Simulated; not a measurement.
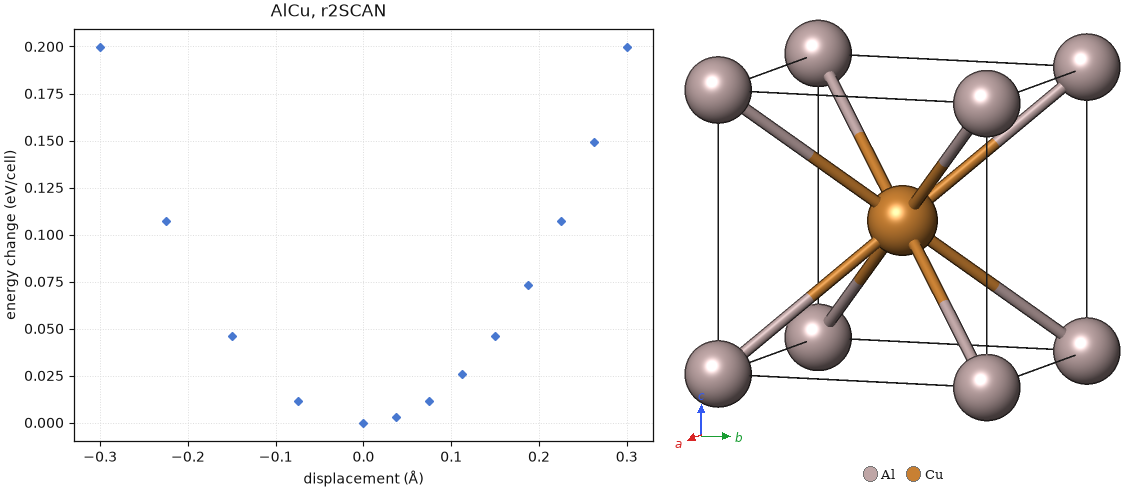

The figure shows the energy change against displacement for AlCu, space group Pm-3m (No. 221). The cell is drawn beside the plot.

Structure:
```yaml
crystal:
  lattice:
    - [2.99751, 0.00000, 0.00000]
    - [0.00000, 2.99751, 0.00000]
    - [0.00000, 0.00000, 2.99751]
  atoms:
    - { symbol: Al, position: [0.00000, 0.00000, 0.00000] }
    - { symbol: Cu, position: [0.50000, 0.50000, 0.50000] }
```

Calculation: all atoms of one element of a crystal moved along a line, all else fixed, by plane-wave density functional theory with PAW datasets, free energies less that of the undisturbed cell, pressure positive in compression; scalar-relativistic. Level: r2SCAN, no spin polarisation.

- wave cutoff: 500 eV
- k mesh: 16×16×16
- occupations: Gaussian
- smearing width: 0.15 eV
- k shift: (0, 0, 0) (mesh steps)
- start: as given
- moved element: Cu
- direction: (−0.5774, −0.5774, −0.5774) (Cartesian unit vector)

The points at displacement −0.225, −0.075, 0.15 and 0.3 follow from computed ones by symmetry.

From this curve and the settings, what does the calculation give for the force along the direction (sum over moved atoms) and pressure at the same points?

The force along the direction (sum over moved atoms) falls from 1.47 eV/Å at displacement −0.3000 Å to −1.47 eV/Å at 0.3000 Å, and changes sign near 0.000 Å. The pressure goes from −0.592 GPa at displacement −0.3000 Å to −0.592 GPa at 0.3000 Å, not monotonically, with a low of −4.904 GPa at 0.0000 Å.

```csv
displacement (Å),force along the direction (sum over moved atoms) (eV/Å),pressure (GPa)
-0.3000,1.47,-0.592
-0.2250,1.01,-2.525
-0.1500,0.63,-3.859
-0.0750,0.30,-4.644
0.0000,0.00,-4.904
0.0375,-0.15,-4.839
0.0750,-0.30,-4.644
0.1125,-0.46,-4.318
0.1500,-0.63,-3.859
0.1875,-0.81,-3.263
0.2250,-1.01,-2.525
0.2625,-1.23,-1.637
0.3000,-1.47,-0.592
```

Note: reference crystal is not relaxed.

Time and hardware: 9 of the runs behind this (r2SCAN single point; inputs of 2 atoms) needed 22 to 32 s of wall time each (median 29 s), on one thread of AMD EPYC (Zen 3) or Arm Neoverse V2. Launch command: `dft run input.yaml --threads 1 --pin off --max-ram 2560MiB --backend cpu --events-out ev --progress --plain --runs-dir out`. The hosts were shared, so the times are rough. The program was a development build.
